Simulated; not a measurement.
# CoN: a line through an energy map

How does the energy of CoN (F-43m, No. 216; 2 atoms in the cell) vary with volume per atom, at total spin moment of the cell, held fixed = 0.66 μB?

Method: DFT PBE, scalar-relativistic, plane waves, PAW.

56 further runs of the same task are left out: 1 that didn't finish, 55 set aside as unsound or not needed.

**1. The system as given**

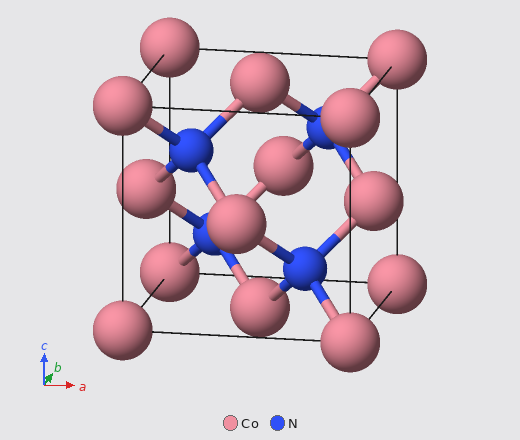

The starting structure, seen slightly off an axis (cobalt pink, nitrogen blue). Atoms on the faces are drawn again on the opposite ones. The cell drawn here is the conventional one.

As a file:

```cif
data_structure
_symmetry_space_group_name_H-M 'F-43m'
_symmetry_Int_Tables_number 216
_cell_length_a 4.2478
_cell_length_b 4.2478
_cell_length_c 4.2478
_cell_angle_alpha 90.000
_cell_angle_beta 90.000
_cell_angle_gamma 90.000
_cell_volume 76.65
loop_
_atom_site_label
_atom_site_type_symbol
_atom_site_symmetry_multiplicity
_atom_site_Wyckoff_symbol
_atom_site_fract_x
_atom_site_fract_y
_atom_site_fract_z
_atom_site_occupancy
Co1 Co 4 a 0.00000 0.00000 0.00000 1
N1 N 4 d 0.25000 0.25000 0.75000 1
```

It goes back to an entry of the Materials Project, which need not be the stable form.

It is the result of an earlier relaxation at this level (volume 9.58 Å³/atom; gap on the mesh: none (metal)).

**2. Plan of the line**

The energy is mapped over volume and a fixed ferromagnetic moment.

The axes are (1) volume per atom: 9 values from 7.86 to 11.30 Å³; (2) total spin moment of the cell, held fixed: 11 values from 0.00 to 2.20 μB.

Nothing else is relaxed (shape and fractional coordinates fixed). Points are written as (first, second).

**3. Point (7.86 Å³, 0.66 μB)**

Input file input.yaml:

```yaml
crystal:
  lattice:
    - [0.0, 1.9879272712, 1.9879272712]
    - [1.9879272712, 0.0, 1.9879272712]
    - [1.9879272712, 1.9879272712, 0.0]
  atoms:
    - { symbol: Co, position: [0.0, 0.0, 0.0], spin: 0.66 }
    - { symbol: "N", position: [0.25, 0.25, 0.25] }
basis:
  ecutwfc: 520.0
kpoints:
  mp_grid: { grid: [20, 20, 20] }
hamiltonian:
  xc: pbe
scf:
  occupations: { method: gaussian, width: 0.15 }
  lower_state_search: "off"
output:
  forces: true
  stress: true
  eigenvalues: true
  populations: true
magnetization:
  spin_polarized: true
  initial_magnetization: 0.66
  spin_locking: { lock_magnetization: hard }
```

On the command line:

```sh
dft run input.yaml --threads 2 --pin off --max-ram 4096MiB --backend cpu --events-out ev --progress --plain --runs-dir out
```

The log of the run (excerpt; [...] marks lines left out):

```text
Warning: output.stress: scf.convergence.dr2_threshold = 1e-7 eV (the SCF's general default) is looser than the 2e-10 eV advised for a printed stress (1e-10 eV for each atom of the cell: 2). What an SCF threshold leaves in a stress goes as its square root, and in the free energy as the [...]
Warning: RAYON_NUM_THREADS=2 ignored (pool sized by the plan → 2); use --threads N
[...]
Pseudopotentials: kind: paw
Pseudopotential: Co, paw, valence charge 17, recommended cutoff 420 eV (normal), Co.paw
Pseudopotential: N, paw, valence charge 5, recommended cutoff 420 eV (normal), N.paw
Functional definition: PBE
[...]
Crystal: 2 atoms, lattice volume = 15.712 Å³
Basis set: ecut = 520 eV, 411 PW (Γ), exchange–correlation on 48×48×48 points (8 copies of the dense FFT grid, shifted against one another)
Bands: 16, of which v1, the nominal top of the filled ones, is band 11 counted from 1 (10 counted from 0)
Symmetry: 24 space group operations
Space group: F-43m (ITA 216), of the structure as read, at distance tolerance 2.5e-5 Å
Magnetic group: BNS 216.74 (UNI 1576), of the structure as read, at distance tolerance 2.5e-5 Å
k-points: 256 of 8000 (time reversal used)
[...]
Starting moments: Σ|m| = 0.66 μB on 1 of 2 sites
[...]
SCF iter   1: F=—  HF=-5509.514576 eV  |F-HF|=—  |Δ(HF+E_count)|=         —  Δρ=4.98e-2 (↑4.68e-2 ↓4.98e-2)  dr2=1.11e0  dr2_m=1.23e-2  M=0.660 μB ∫|m|=0.660 μB  β_m=0.30  ethr=3.10e-3  ⟨swp⟩=5.1  Hψ=36433  notcnv=0
[...]
SCF iter  10: F=-5509.166650 eV  HF=-5509.166650 eV  |F-HF|=1.09e-11  |Δ(HF+E_count)|=  4.89e-10  Δρ=9.08e-7 (↑6.21e-7 ↓9.08e-7)  dr2=2.85e-11  dr2_m=6.22e-11  M=0.660 μB ∫|m|=0.660 μB  ethr=2.75e-11  ⟨swp⟩=1.6  Hψ=23925  notcnv=0
[...]
SCF converged after 10 iterations
Stability checked in part: among states of this total moment the steps that led to this state did not find it unstable. No probe was made; neither looks for a lower state of another moment (fixed_total_moment; see scf.lower_state_search)
Magnetization: 0.6600 μB (11.3300 up, 10.6700 down)
Absolute magnetization: 0.6600 μB (∫|ρ↑−ρ↓|, with the PAW one-centre terms)
Spin contamination: 0.0033 ħ² per cell (⟨S²⟩ above its minimum at these occupations)
Per-site moments (μB) at R_I (Å): [(0.4926358497175075, 0.7101581510657194), (0.0648085634206039, 0.7101581510657194)]
Free energy (F): -5509.166650 eV
[...]
E sigma→0 (E₀):  -5509.161233 eV
Entropy (-TS):   -0.010833 eV (-5.417 meV/atom)
Fermi energy:    18.562344 (↑ 18.860491, ↓ 18.264197) eV
[...]
--- Forces (eV/Å), atoms counted from 1 ---
  atom   1  Co    -0.00000000     0.00000000     0.00000000
  atom   2  N      0.00000000     0.00000000     0.00000000
[...]
--- Stress (GPa, compression-positive) ---
       79.250225       0.000000       0.000000
       -0.000000      79.250225      -0.000000
        0.000000      -0.000000      79.250225
  P = ⅓ Tr σ = 79.2502 GPa (792.502 kbar)
--- Band table (eV; the first three rows and the last of 512) ---
  k-point 0 ↑: bands = ["-78.1535", "-41.4279", "-41.4279", "-41.4279", "-0.6155", "10.9078", "10.9078", "10.9078", "15.7500", "15.7500", "22.2104", "22.2104", "22.2104", "23.0747", "35.4550", "35.4550"]
[...]
--- Löwdin populations: 2 sites ---
  site symbol       q [e]    m [muB]
     0     Co     16.1662     0.4992
     1      N      5.6807     0.1501
  spilling = 0.006956 (of n_electrons = 22.000000)
```

Run time: 16 s. Hardware: 2 threads of Arm Neoverse V1, shared host; peak memory 0.46 GiB.

**4. Point (8.29 Å³, 0.66 μB)**

input.yaml: that of step 3 with these lines changed.

```diff
@@ -2,5 +2,5 @@
   lattice:
-    - [0.0, 1.9879272712, 1.9879272712]
-    - [1.9879272712, 0.0, 1.9879272712]
-    - [1.9879272712, 1.9879272712, 0.0]
+    - [0.0, 2.0236362306, 2.0236362306]
+    - [2.0236362306, 0.0, 2.0236362306]
+    - [2.0236362306, 2.0236362306, 0.0]
   atoms:
```

On the command line:

```sh
dft run input.yaml --threads 2 --pin off --max-ram 4096MiB --backend cpu --events-out ev --progress --plain --runs-dir out
```

The log of the run (excerpt; [...] marks lines left out):

```text
[...]
SCF converged after 10 iterations
Stability checked in part: among states of this total moment the steps that led to this state did not find it unstable. No probe was made; neither looks for a lower state of another moment (fixed_total_moment; see scf.lower_state_search)
Magnetization: 0.6600 μB (11.3300 up, 10.6700 down)
Absolute magnetization: 0.6601 μB (∫|ρ↑−ρ↓|, with the PAW one-centre terms)
Spin contamination: 0.0040 ħ² per cell (⟨S²⟩ above its minimum at these occupations)
Per-site moments (μB) at R_I (Å): [(0.5042549823658131, 0.7229146582837511), (0.059226751959786925, 0.7229146582837511)]
Free energy (F): -5509.516970 eV
[...]
E sigma→0 (E₀):  -5509.511072 eV
Entropy (-TS):   -0.011797 eV (-5.898 meV/atom)
Fermi energy:    17.290668 (↑ 17.549373, ↓ 17.031963) eV
[...]
--- Forces (eV/Å), atoms counted from 1 ---
  atom   1  Co    -0.00000000     0.00000000     0.00000000
  atom   2  N      0.00000000     0.00000000    -0.00000000
[...]
--- Stress (GPa, compression-positive) ---
       52.117035       0.000000       0.000000
        0.000000      52.117035      -0.000000
        0.000000      -0.000000      52.117035
  P = ⅓ Tr σ = 52.1170 GPa (521.170 kbar)
--- Band table (eV; the first three rows and the last of 512) ---
  k-point 0 ↑: bands = ["-79.2594", "-42.5298", "-42.5298", "-42.5298", "-1.3406", "10.1023", "10.1023", "10.1023", "14.6768", "14.6768", "20.7197", "20.7197", "20.7197", "21.5731", "33.7699", "33.7699"]
[...]
--- Löwdin populations: 2 sites ---
  site symbol       q [e]    m [muB]
     0     Co     16.1556     0.5116
     1      N      5.6944     0.1384
  spilling = 0.006814 (of n_electrons = 22.000000)
```

Wall time 16 s (2 threads of Arm Neoverse V1, shared host); peak memory 0.47 GiB.

**5. Point (8.72 Å³, 0.66 μB)**

input.yaml: that of step 4 with these lines changed.

```diff
@@ -2,5 +2,5 @@
   lattice:
-    - [0.0, 2.0236362306, 2.0236362306]
-    - [2.0236362306, 0.0, 2.0236362306]
-    - [2.0236362306, 2.0236362306, 0.0]
+    - [0.0, 2.0581275599, 2.0581275599]
+    - [2.0581275599, 0.0, 2.0581275599]
+    - [2.0581275599, 2.0581275599, 0.0]
   atoms:
```

On the command line:

```sh
dft run input.yaml --threads 2 --pin off --max-ram 4096MiB --backend cpu --events-out ev --progress --plain --runs-dir out
```

The log of the run (excerpt; [...] marks lines left out):

```text
[...]
SCF converged after 10 iterations
Stability checked in part: among states of this total moment the steps that led to this state did not find it unstable. No probe was made; neither looks for a lower state of another moment (fixed_total_moment; see scf.lower_state_search)
Magnetization: 0.6600 μB (11.3300 up, 10.6700 down)
Absolute magnetization: 0.6601 μB (∫|ρ↑−ρ↓|, with the PAW one-centre terms)
Spin contamination: 0.0048 ħ² per cell (⟨S²⟩ above its minimum at these occupations)
Per-site moments (μB) at R_I (Å): [(0.5154938908841908, 0.7352361848296901), (0.053595090032956205, 0.7352361848296901)]
Free energy (F): -5509.738218 eV
[...]
E sigma→0 (E₀):  -5509.731845 eV
Entropy (-TS):   -0.012744 eV (-6.372 meV/atom)
Fermi energy:    16.141601 (↑ 16.365833, ↓ 15.917369) eV
[...]
--- Forces (eV/Å), atoms counted from 1 ---
  atom   1  Co    -0.00000000     0.00000000     0.00000000
  atom   2  N      0.00000000     0.00000000     0.00000000
[...]
--- Stress (GPa, compression-positive) ---
       31.003174       0.000000       0.000000
        0.000000      31.003174      -0.000000
        0.000000      -0.000000      31.003174
  P = ⅓ Tr σ = 31.0032 GPa (310.032 kbar)
--- Band table (eV; the first three rows and the last of 512) ---
  k-point 0 ↑: bands = ["-80.2628", "-43.5297", "-43.5297", "-43.5297", "-1.9901", "9.3714", "9.3714", "9.3714", "13.7023", "13.7023", "19.3725", "19.3725", "19.3725", "20.2080", "32.2333", "32.2333"]
[...]
--- Löwdin populations: 2 sites ---
  site symbol       q [e]    m [muB]
     0     Co     16.1464     0.5237
     1      N      5.7067     0.1270
  spilling = 0.006677 (of n_electrons = 22.000000)
```

Wall time 16 s (2 threads of Arm Neoverse V1, shared host); peak memory 0.48 GiB.

**6. Grid point (9.15 Å³, 0.66 μB)**

input.yaml: that of step 5 with these lines changed.

```diff
@@ -2,5 +2,5 @@
   lattice:
-    - [0.0, 2.0581275599, 2.0581275599]
-    - [2.0581275599, 0.0, 2.0581275599]
-    - [2.0581275599, 2.0581275599, 0.0]
+    - [0.0, 2.0915762321, 2.0915762321]
+    - [2.0915762321, 0.0, 2.0915762321]
+    - [2.0915762321, 2.0915762321, 0.0]
   atoms:
```

On the command line:

```sh
dft run input.yaml --threads 2 --pin off --max-ram 4096MiB --backend cpu --events-out ev --progress --plain --runs-dir out
```

The log of the run (excerpt; [...] marks lines left out):

```text
[...]
SCF converged after 10 iterations
Stability checked in part: among states of this total moment the steps that led to this state did not find it unstable. No probe was made; neither looks for a lower state of another moment (fixed_total_moment; see scf.lower_state_search)
Magnetization: 0.6600 μB (11.3300 up, 10.6700 down)
Absolute magnetization: 0.6602 μB (∫|ρ↑−ρ↓|, with the PAW one-centre terms)
Spin contamination: 0.0058 ħ² per cell (⟨S²⟩ above its minimum at these occupations)
Per-site moments (μB) at R_I (Å): [(0.5264658475839765, 0.747185237267014), (0.04784410123282274, 0.747185237267014)]
Free energy (F): -5509.859037 eV
[...]
E sigma→0 (E₀):  -5509.852200 eV
Entropy (-TS):   -0.013675 eV (-6.838 meV/atom)
Fermi energy:    15.096264 (↑ 15.289947, ↓ 14.902580) eV
[...]
--- Forces (eV/Å), atoms counted from 1 ---
  atom   1  Co    -0.00000000     0.00000000    -0.00000000
  atom   2  N      0.00000000     0.00000000     0.00000000
[...]
--- Stress (GPa, compression-positive) ---
       14.483985       0.000000       0.000000
        0.000000      14.483985      -0.000000
        0.000000      -0.000000      14.483985
  P = ⅓ Tr σ = 14.4840 GPa (144.840 kbar)
--- Band table (eV; the first three rows and the last of 512) ---
  k-point 0 ↑: bands = ["-81.1787", "-44.4427", "-44.4427", "-44.4427", "-2.5771", "8.7039", "8.7039", "8.7039", "12.8118", "12.8118", "18.1468", "18.1468", "18.1468", "18.9592", "30.8226", "30.8226"]
[...]
--- Löwdin populations: 2 sites ---
  site symbol       q [e]    m [muB]
     0     Co     16.1383     0.5356
     1      N      5.7177     0.1158
  spilling = 0.006545 (of n_electrons = 22.000000)
```

It took 17 s on 2 threads of Arm Neoverse V1, shared host; peak memory 0.48 GiB.

[end of part 1 of 2]
